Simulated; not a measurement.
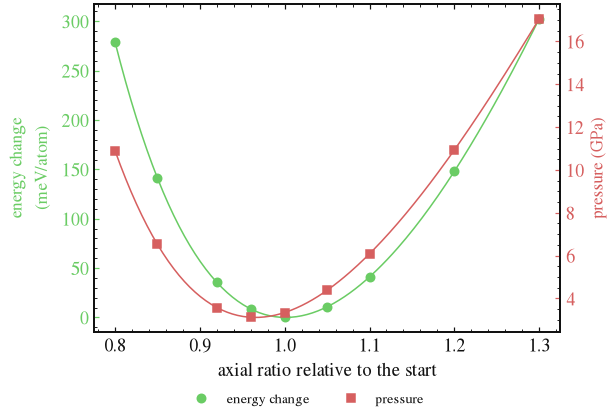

The figure shows the energy change and pressure against relative axial ratio for MgO, space group P6_3mc (No. 186).

Structure:
```xyz
4
Lattice="3.3078 0.0000 0.0000 -1.6539 2.8646 0.0000 0.0000 0.0000 4.9829" Properties=species:S:1:pos:R:3 pbc="T T T"
Mg    0.0000    1.9098    0.0108
Mg    1.6539    0.9549    2.5022
O     0.0000    1.9098    2.0053
O     1.6539    0.9549    4.4968
```

Calculation: deformation of a crystal at fixed volume, lengths along the axis scaled against those across it, fractional coordinates fixed, by plane-wave density functional theory with PAW datasets, free energies less that of the undisturbed cell, pressure positive in compression; scalar-relativistic. Level: PBE, no spin polarisation.

```
       setting                              value
   wave cutoff                             420 eV
        k mesh                              9×9×6
   occupations                           Gaussian
smearing width                            0.05 eV
       k shift             (0, 0, 0) (mesh steps)
         start                           as given
          path                              axial
axis direction  (0, 0, 1) (Cartesian unit vector)
```

Question: Where is the energy change lowest, and are there other minima?

Answer: The lowest computed point is at relative axial ratio 1.00 (0 meV/atom), in a single well.

Question: How does the pressure vary with relative axial ratio?

Answer: It goes from 10.9 GPa at relative axial ratio 0.80 to 17.1 GPa at 1.30, not monotonically, with a low of 3.1 GPa at 0.96.

Keep in mind: odd k mesh can miss points on the zone edge; reference crystal is not relaxed; the atomic fractions, and in a volume scan the shape, are frozen while scaling, which makes layered, chain and framework solids too stiff.

Time and hardware: 9 of the runs behind this (PBE single point; inputs of 4 atoms) needed 3.4 to 3.9 s of wall time each (median 3.6 s), on one thread (processor not recorded). The program was a development build.
